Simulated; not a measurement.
## Electronic structure of HfS2 (slab) in real space

The calculation's input:

```
crystal:
  lattice:
    - [3.5922573171, 0.0, 0.0]
    - [0.0, 5.9463243667, 0.0]
    - [0.0, 0.0, 26.4069490096]
  atoms:
    - { symbol: S, position: [0.0, 0.2437980662, 0.2840161503] }
    - { symbol: Hf, position: [0.5, 0.0, 0.3232859412] }
    - { symbol: S, position: [0.0, 0.7562019338, 0.362555732] }
    - { symbol: S, position: [0.5, 0.2437980662, 0.4018255229] }
    - { symbol: Hf, position: [0.0, 0.0, 0.4410953137] }
    - { symbol: S, position: [0.5, 0.7562019338, 0.4803651046] }
    - { symbol: S, position: [0.0, 0.2437980662, 0.5196348954] }
    - { symbol: Hf, position: [0.5, 0.0, 0.5589046863] }
    - { symbol: S, position: [0.0, 0.7562019338, 0.5981744771] }
    - { symbol: S, position: [0.5, 0.2437980662, 0.637444268] }
    - { symbol: Hf, position: [0.0, 0.0, 0.6767140588] }
    - { symbol: S, position: [0.5, 0.7562019338, 0.7159838497] }
basis:
  ecutwfc: 420
kpoints:
  mp_grid: { grid: [7, 5, 1] }
hamiltonian:
  xc: pbesol
scf:
  occupations: { method: gaussian, width: 0.05 }
output:
  forces: true
  eigenvalues: true
  write_density: true
  write_potential: true
  elf: true
  volumetric_format: npy
relax:
  adjacent_minimum: "off"
  f_tol: 0.02
  max_steps: 60
efield:
  axis: 3
  dipole_correction: true
  ramp_width: 0.04
```

Command:

```sh
dft run input.yaml --threads 1 --pin off --max-ram 2560MiB --backend cpu --events-out ev --progress --plain --runs-dir out
```

The fields are those of the relaxed geometry.

Method: DFT PBEsol, scalar-relativistic, plane waves, PAW.

Core electrons are frozen (PAW), and the valence fields are smoothed inside the atomic spheres.

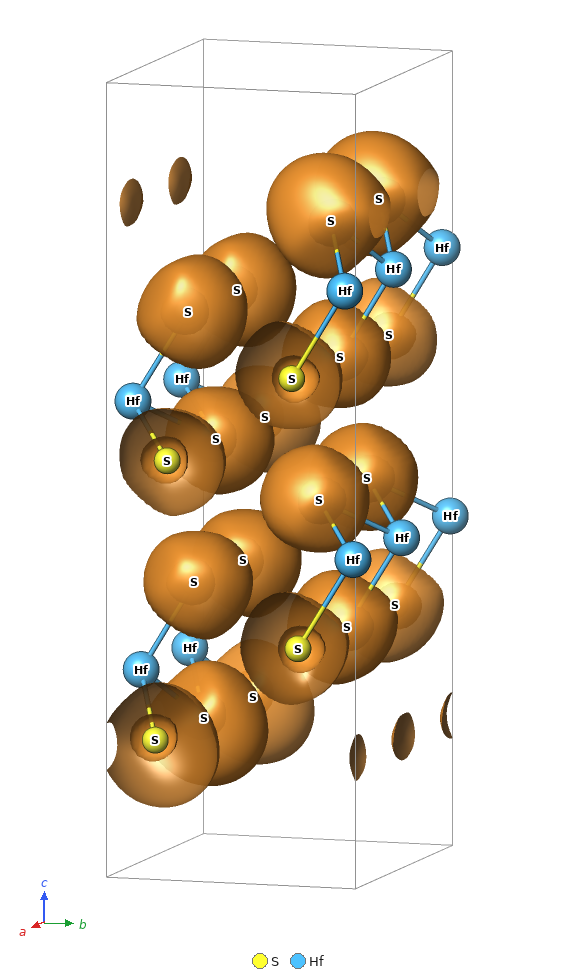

Figure 1. Isosurface of the electron localisation function at 0.7 (orange), seen slightly off an axis. Core shells and regions of very low density are left out. Sticks mark near contacts.

### What do the ELF domains correspond to?

The ELF exceeds this value in eight regions wrapped around S (the valence shell of each), counted in one cell of 12 atoms. Counts are for one cell; the picture repeats the cell along the surface. Profiles from the grid: Hf–S (2.42 Å): the ELF peaks at about 0.85 in the valence shell of S, 0.8 Å from its nucleus, and is about 0.40 at the midpoint. Hf–S (2.48 Å): the ELF peaks at about 0.85 in the valence shell of S, 0.8 Å from its nucleus, and is about 0.40 at the midpoint.

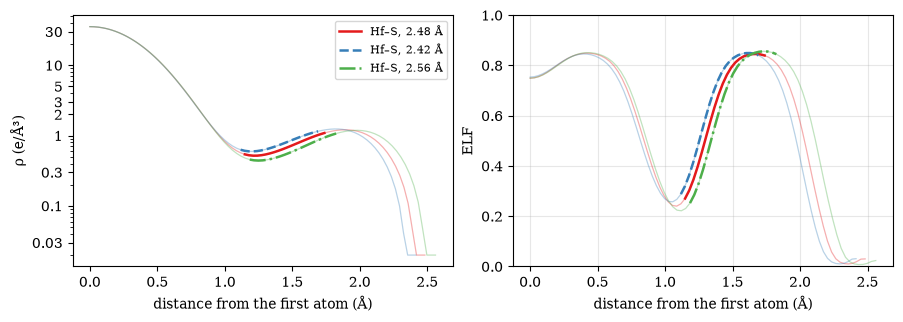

Figure 2. Valence pseudo-density and electron localisation function along straight lines between neighbouring atoms. Thin, pale parts lie inside the atomic spheres.

### Compare the contacts.

Hf–S (2.48 Å): the density is about 0.52 e/Å³ at the midpoint; the ELF peaks at about 0.85 in the valence shell of S, 0.8 Å from its nucleus, and is about 0.40 at the midpoint.
Hf–S (2.42 Å): ρ is about 0.6 e/Å³ halfway; the ELF peaks at about 0.85 in the valence shell of S, 0.8 Å from its nucleus, and is about 0.40 at the midpoint.
Hf–S (2.56 Å): ρ is about 0.44 e/Å³ halfway; the ELF peaks at about 0.85 in the valence shell of S, 0.8 Å from its nucleus, and is about 0.40 at the midpoint.

### Does the calculation give a band gap?

It is gapped, with a Kohn–Sham gap of 1.1 eV on the k-point mesh, an upper bound to the gap of this method.

The PBEsol relaxation behind this (12 atoms in its input) took 4.3 min on one thread of Intel Xeon 6975P-C (Granite Rapids), with a peak memory of 0.95 GiB. The host was shared with other jobs. The program was a development build.
